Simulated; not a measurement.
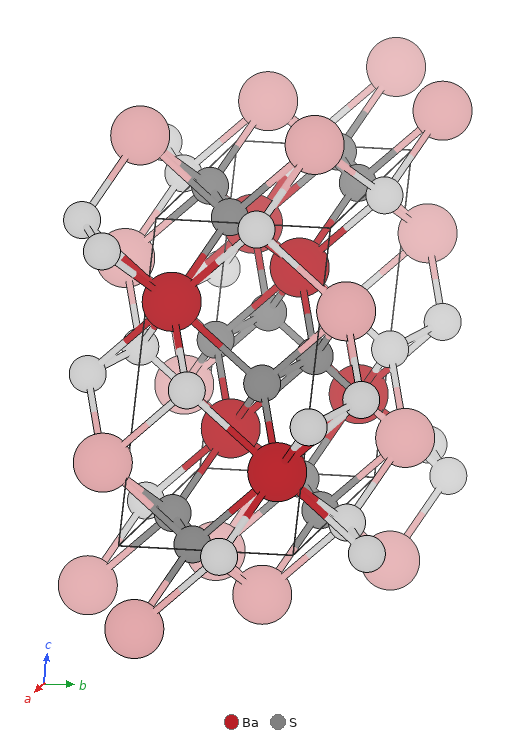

A ball-and-stick rendering, viewed slightly off an axis. The lines enclose the conventional unit cell; boundary atoms appear with their images. Bonded atoms from the next cells complete the picture, in fainter colours.

BaS2, space group C2/c (No. 15), a = 9.104 Å, b = 4.658 Å, c = 8.828 Å, α = 90.00°, β = 118.28°, γ = 90.00°. It goes back to a structure based on an entry of the Crystallography Open Database. The cell was then strained or its atoms displaced on purpose. The program was used for an electronic-structure calculation on it.

This one geometry was computed with an electronic-structure code (DFT, plane waves, PAW) at three levels of theory: HSE06, r2SCAN and PBE. It was relaxed with r2SCAN and then strained.

Q: How does the band gap change with the level of theory?

A: PBE: a gap of 1.60 eV, indirect; r2SCAN: a gap of 1.92 eV, indirect; HSE06: a gap of 2.69 eV, indirect.

Q: Collect the results in a table.

A:
| level | cutoff (eV) | k-mesh of the run's cell | gap (eV) | pressure (GPa) |
| --- | --- | --- | --- | --- |
| HSE06 | 420 | 4×4×2 | 2.69 | 3.3 |
| r2SCAN | 500 | 6×6×4 | 1.92 | 3.7 |
| PBE | 420 | 6×6×4 | 1.60 | 3.9 |

Gaps are taken on the k-mesh, the band path or extra points of each run.

Wall-clock times with 6 atoms in the input: PBE single point, 4.5 s; r2SCAN single point, 10 s; HSE06 single point, 90 s. They ran on 4 threads of Arm Neoverse V1. Launch command: `dft run input.yaml --threads 4 --pin off --max-ram 4608MiB --backend cpu --events-out ev --progress --plain --runs-dir out`. This isn't a like-for-like benchmark. The hosts were shared, so the times are rough. The program was a development build.
